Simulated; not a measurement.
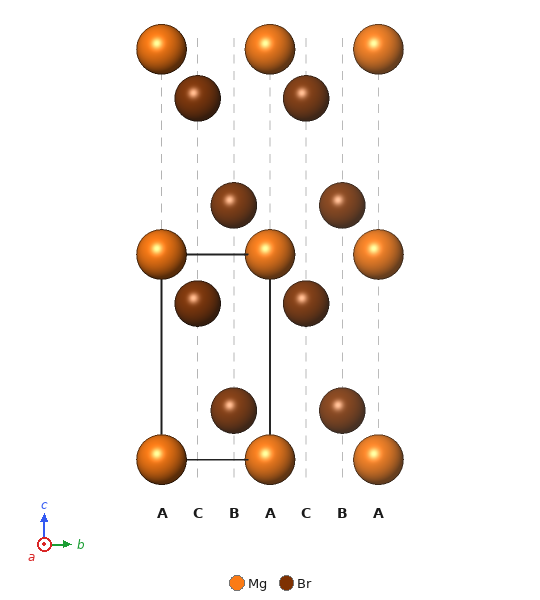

Projection along an edge of the hexagonal mesh, stacking direction c upwards. The dashed lines mark the three columns A (0, 0), B (1/3, 2/3) and C (2/3, 1/3). The sequence starts with the first layer at or above the cell's origin.

The compound is MgBr2, taken as a calculation's input that goes back to an entry of the Crystallography Open Database (an earlier step may have relaxed or displaced it).

**Give the sequence of layers in one repeat, with element and column.**

Mg(A) – Br(B) – Br(C) (three layers in 6.27 Å).

**How are the Br layers alone stacked?**

Br layers alone: BC, the hexagonal close-packed type.

**Which positions between or in the Br layers do the other atoms fill?**

Mg: one octahedral site, counted in one hexagonal cell. One of the two gaps between Br layers is empty, 3.27 Å wide.

**What short polytype symbol fits?**

Polytype symbol 1T, the symbol of a layered MX2 polytype (number of slabs in the repeat and lattice).

Heights of the layers:

| layer | atoms (column) | height (Å) | to next (Å) |
| --- | --- | --- | --- |
| 1 | Mg(A) | 0.00 | 1.50 |
| 2 | Br(B) | 1.50 | 3.27 |
| 3 | Br(C) | 4.77 | 1.50 |

Time and hardware: the HSE06 single point behind this (3 atoms in its input) took 7.7 s on 4 threads (processor not recorded). The command was `dft run input.yaml --threads 4 --pin off --max-ram 3686MiB --backend cpu --events-out ev --progress --plain --runs-dir out`. The program was a development build.
